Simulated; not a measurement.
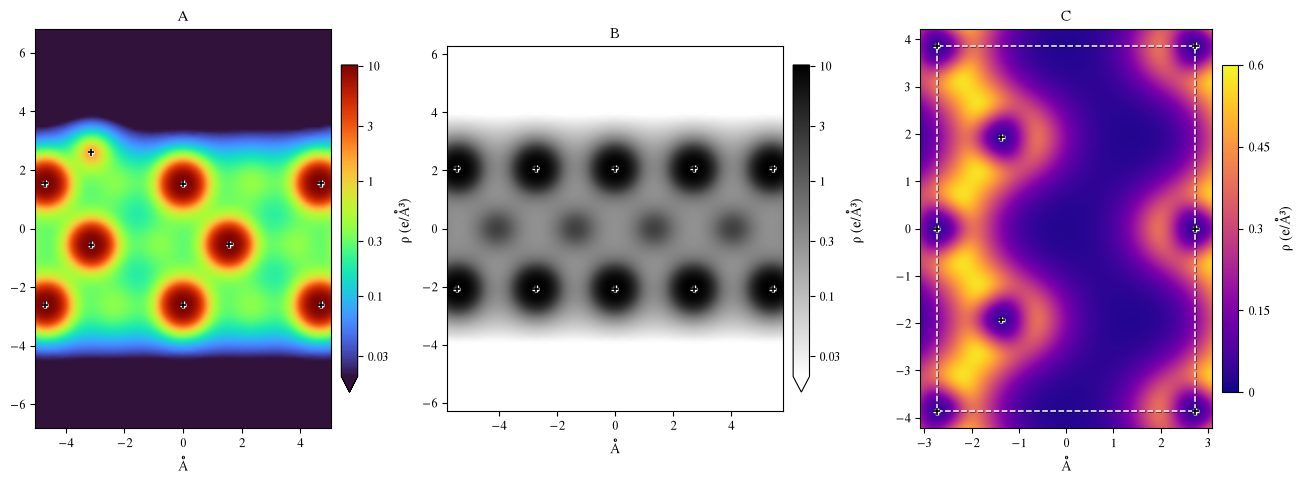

The valence pseudo-density of 3 systems, each on a plane through atoms (crosses mark nuclei in the plane).

All numbers below come from DFT PBE, scalar-relativistic, plane waves, PAW.

System 1: Si, the (110) plane of the conventional cell. Space group Fd-3m.

```yaml
crystal:
  lattice:
    - [5.46968, 0.00000, 0.00000]
    - [0.00000, 5.46968, 0.00000]
    - [0.00000, 0.00000, 5.46968]
  atoms:
    - { symbol: Si, position: [0.25000, 0.25000, 0.25000] }
    - { symbol: Si, position: [0.75000, 0.75000, 0.25000] }
    - { symbol: Si, position: [0.75000, 0.25000, 0.75000] }
    - { symbol: Si, position: [0.25000, 0.75000, 0.75000] }
    - { symbol: Si, position: [0.00000, 0.00000, 0.00000] }
    - { symbol: Si, position: [0.50000, 0.50000, 0.00000] }
    - { symbol: Si, position: [0.50000, 0.00000, 0.50000] }
    - { symbol: Si, position: [0.00000, 0.50000, 0.50000] }
```

System 2: HRu₁₂ (slab), the (110) plane of the calculation cell, a cut from vacuum to vacuum. Computed without spin polarisation.

System 3: Ru (slab), the (010) plane of the calculation cell, a cut from vacuum to vacuum. Computed without spin polarisation.

```
Ru
1.0
     5.44005    0.00000    0.00000
    -2.72003    4.71122    0.00000
     0.00000    0.00000   21.29677
Ru
12
Direct
  0.16667 0.33333 0.39912
  0.16667 0.83333 0.39912
  0.66667 0.33333 0.39912
  0.66667 0.83333 0.39912
  0.33333 0.16667 0.49643
  0.33333 0.66667 0.49643
  0.83333 0.16667 0.49643
  0.83333 0.66667 0.49643
  0.16667 0.33333 0.59374
  0.16667 0.83333 0.59374
  0.66667 0.33333 0.59374
  0.66667 0.83333 0.59374
```

Which map belongs to which system?

Panel A is system 2, HRu₁₂: the plane holds Ru and H. Ru–H (1.91 Å): ρ is about 0.85 e/Å³ halfway. Panel B is system 3, Ru: the plane holds Ru. Ru–Ru (2.72 Å): the density is about 0.38 e/Å³ at the midpoint. Panel C is system 1, Si: the plane holds Si. Si–Si (2.37 Å): ρ is about 0.56 e/Å³ halfway.

Wall time of the runs: PBE cell relaxation (2 atoms), 1.9 s; PBE relaxation (2 runs, 12 to 13 atoms), 85 s to 5.2 min each. They ran on 2 threads of various AMD EPYC and Intel Xeon processors. Launch command: `dft run input.yaml --threads 2 --pin off --max-ram 5120MiB --backend cpu --events-out ev --progress --plain --runs-dir out`. The times give a sense of scale, and aren't a controlled comparison. The hosts were shared, so the times are rough. The program was a development build.
